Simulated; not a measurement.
Ge: several calculations on one system

**1. Scan**

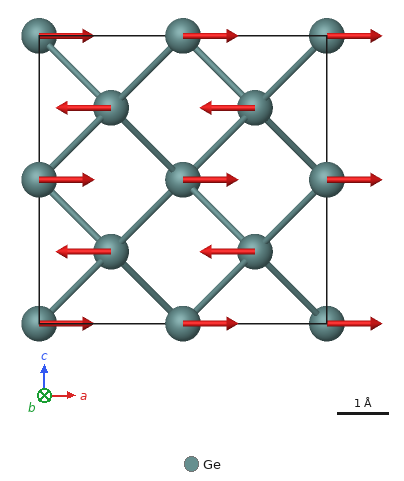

A scan of crystalline Ge (Fd-3m): a normal mode at the zone centre (one arbitrary combination within a set of 3 degenerate modes) is frozen in with the cell fixed, the amplitude being the largest displacement of an atom. The picture shows the reference cell. The red arrows give the direction of positive displacement. The picture is a ball-and-stick view of the conventional cell (4 times the calculation's cell), seen along the b axis. Lengths and directions refer to the drawn axes.

These are results of an electronic-structure code, DFT PBEsol, scalar-relativistic, plane waves, PAW, not measurements. Set-up: plane-wave cutoff 420 eV; k-point mesh 18 × 18 × 18; occupations gaussian; smearing width 0.15 eV; no spin polarisation. Energies (free energies at the smearing named) are counted from the relaxed crystal.

```
Ge
1.0
     0.00000    2.83788    2.83788
     2.83788    0.00000    2.83788
     2.83788    2.83788    0.00000
Ge
2
Direct
  0.50000 0.50000 0.50000
  0.75000 0.75000 0.75000
```

What energies does the calculation give (the amplitude: −0.200, −0.150, −0.100, −0.050, 0.000, 0.025, 0.050, 0.075, 0.100, 0.125, 0.150, 0.175, 0.200 Å)?

Answer.
| largest displacement (Å) | ΔE (meV/cell) |
| --- | --- |
| −0.200 | 791 |
| −0.150 | 464 |
| −0.100 | 213 |
| −0.050 | 54 |
| 0.000 | 0 |
| 0.025 | 14 |
| 0.050 | 54 |
| 0.075 | 121 |
| 0.100 | 213 |
| 0.125 | 328 |
| 0.150 | 464 |
| 0.175 | 619 |
| 0.200 | 791 |

Points that are alike by symmetry were computed once.

The harmonic wavenumber of the mode is 285 cm⁻¹, a stable vibration. The lowest computed point lies at the amplitude 0.00 Å (0 meV/cell). At the ends of the scan the energy is 791 meV/cell (−0.20 Å) and 791 meV/cell (0.20 Å). The well is symmetric. At the highest point the shortest interatomic distance is 2.25 Å, against 2.46 Å in the reference.

As a plot (hollow markers are points alike by symmetry):

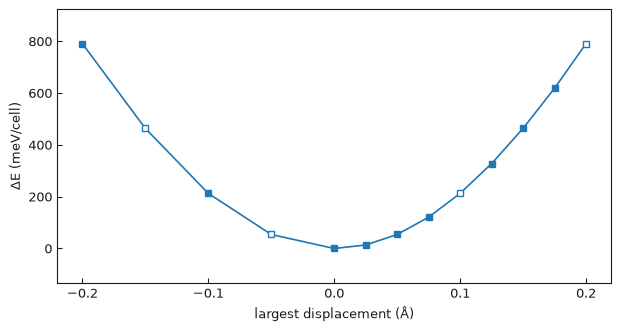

**2. Scan**

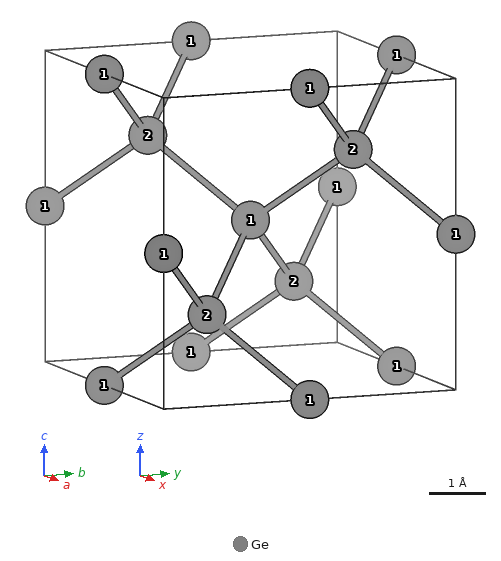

A scan of crystalline Ge (Fd-3m): the cell is strained equally along x and y and separately along z, with the atoms kept at their fractional coordinates. x, y and z are the Cartesian axes of the input. The picture shows the reference cell. Style: ball-and-stick. Shown: the conventional cell (4 times the calculation's cell), slightly off an axis. Lengths and directions refer to the drawn axes.

These are results of an electronic-structure code, DFT PBEsol, scalar-relativistic, plane waves, PAW, not measurements. Settings: plane-wave cutoff 420 eV; k-point mesh 18 × 18 × 18; occupations gaussian; smearing width 0.15 eV; no spin polarisation. Energies (free energies at the smearing named) are counted from the relaxed crystal.

```xyz
2
Lattice="0.0000 2.8379 2.8379 2.8379 0.0000 2.8379 2.8379 2.8379 0.0000" Properties=species:S:1:pos:R:3 pbc="T T T"
Ge    2.8379    2.8379    2.8379
Ge    4.2568    4.2568    4.2568
```

### Predict the energy profile on a grid with rows −0.030, −0.015, 0.000, 0.015, 0.030 and columns −0.030, −0.015, 0.000, 0.015, 0.030 (strain along x and y; strain along z).

Rows: strain along x and y; columns: strain along z; values in meV/atom.

|  | −0.030 | −0.015 | 0.000 | 0.015 | 0.030 |
| --- | --- | --- | --- | --- | --- |
| −0.030 | 43.8 | 30.7 | 22.1 | 17.9 | 17.8 |
| −0.015 | 19.5 | 10.3 | 5.3 | 4.3 | 7.1 |
| 0.000 | 7.6 | 1.9 | 0.0 | 1.8 | 7.1 |
| 0.015 | 6.5 | 3.9 | 4.8 | 9.1 | 16.6 |
| 0.030 | 15.0 | 15.2 | 18.6 | 25.2 | 34.6 |

In pairs of (strain along x and y; strain along z): the lowest computed point lies at (0.000, 0.000) (0.0 meV/atom), the highest at (−0.030, −0.030) (43.8 meV/atom). The valley is tilted: raising the in-plane strain is made harder by raising the strain along z. Over the ranges scanned the energy rises more along the first axis, the in-plane strain. The pressure runs from −4.8 GPa at (0.030, 0.030) to 7.7 GPa at (−0.030, −0.030).

As a map, interpolated between the computed points (dots):

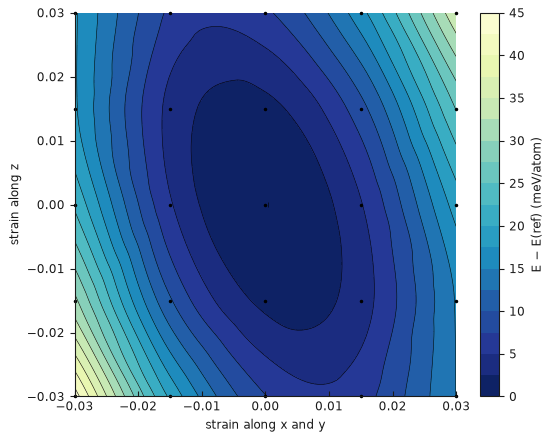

**3. Softest mode**

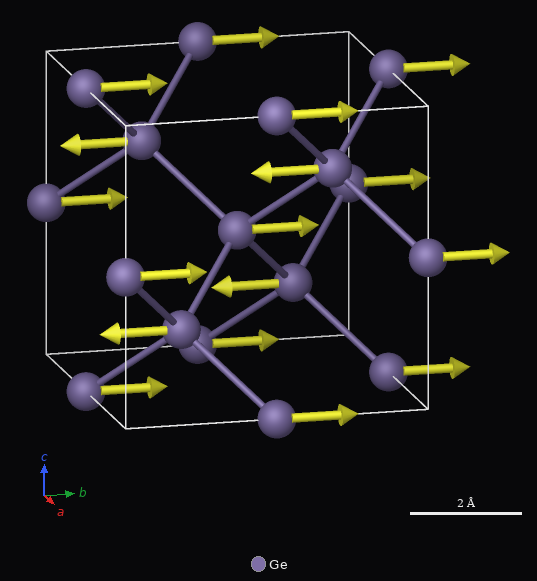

The lowest optical mode of a crystal of Ge, space group Fd-3m (No. 227), at the zone centre. Displacements are drawn as yellow arrows; their common scale and sign are arbitrary. A ball-and-stick model of the conventional cell (4 times the calculation's cell), seen slightly off an axis. Lengths and directions refer to the drawn axes.

These are results of an electronic-structure code, DFT PBEsol, scalar-relativistic, plane waves, PAW, not measurements.

Input file:
```yaml
crystal:
  lattice:
    - [0.0, 2.8378807265, 2.8378807265]
    - [2.8378807265, 0.0, 2.8378807265]
    - [2.8378807265, 2.8378807265, 0.0]
  atoms:
    - { symbol: Ge, position: [0.5, 0.5, 0.5] }
    - { symbol: Ge, position: [0.75, 0.75, 0.75] }
basis:
  ecutwfc: 420
kpoints:
  mp_grid: { grid: [18, 18, 18] }
hamiltonian:
  xc: pbesol
scf:
  occupations: { method: gaussian, width: 0.15 }
output:
  eigenvalues: true
phonons:
  method: fd
  supercell: [1, 1, 1]
  amplitude: 0.02
  eigenvectors: true
  dielectric: false
```

Run as
```bash
dft run input.yaml --threads 2 --pin off --max-ram 5120MiB --backend cpu --events-out ev --progress --plain --runs-dir out
```

> Is this crystal at a minimum with respect to the drawn distortion?

Yes: this softest mode has a real frequency, and so have all others here. That speaks for this wave vector alone: the rest of the zone isn't judged here. This is the T₂g mode (triply degenerate; one member of the set is drawn) at 8.54 THz, the only optical level, Raman-active by symmetry. All motion is along b; atoms of one kind move against one another, with no net shift of their sublattice.

Wall times, where recorded: PBEsol single point (32 runs, 2 atoms), 3.6 to 24 s each; PBEsol phonon run, 39 s. They ran on 2 threads of Arm Neoverse V2. This isn't a like-for-like benchmark. The hosts were shared, and the program was a development build.
